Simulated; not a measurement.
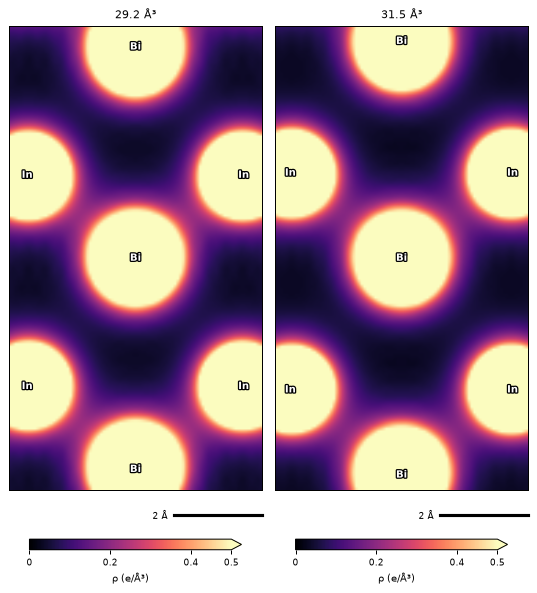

InBi. The valence charge density (pseudo) of cells scaled evenly to different volumes (given per atom above each panel), on the (010) plane of each (indices in the axes of the cell below), at one length scale and on one colour scale.

Method: Kohn-Sham DFT of a periodic cell, LDA, spin-orbit coupling, built-in PAW.

The density is the valence pseudo-density of a PAW calculation; it isn't the true density close to the nuclei.

The largest cell:

```xyz
4
Lattice="5.0562 0.0000 0.0000 0.0000 5.0562 0.0000 0.0000 0.0000 4.9345" Properties=species:S:1:pos:R:3 pbc="T T T"
Bi    2.5281    0.0000    3.0012
Bi    0.0000    2.5281    1.9333
In    2.5281    2.5281    0.0000
In    0.0000    0.0000    0.0000
```

| volume (Å³/atom) | In–Bi contact in the plane (Å) | ρ at its midpoint (e/Å³) | pressure (GPa) | 
| --- | --- | --- | --- |
| 29.16 | 3.100 | 0.221 | −0.5 | 
| 29.75 | 3.121 | ? | ? | 
| 31.54 | 3.183 | 0.196 | −3.5 | 

Estimate the missing row, and compare with the calculation.

Answer. Over the known rows ln ρ falls by 1.45 per Å of In–Bi distance (the line through the two), which gives 0.214 e/Å³ at 3.121 Å; the calculation gives 0.214 e/Å³. For the pressure, a straight line in volume between the neighbouring rows gives −1.2 GPa; the calculation gives −1.4.

Time and hardware: 3 timed runs behind this (LDA single point with spin-orbit coupling; inputs of 4 atoms) took 45 to 49 s of wall time each, on 2 threads of Arm Neoverse V1. Launch command: `dft run input.yaml --threads 2 --pin off --max-ram 5120MiB --backend cpu --events-out ev --progress --plain --runs-dir out`. The hosts were shared, so the times are rough. The program was a development build.
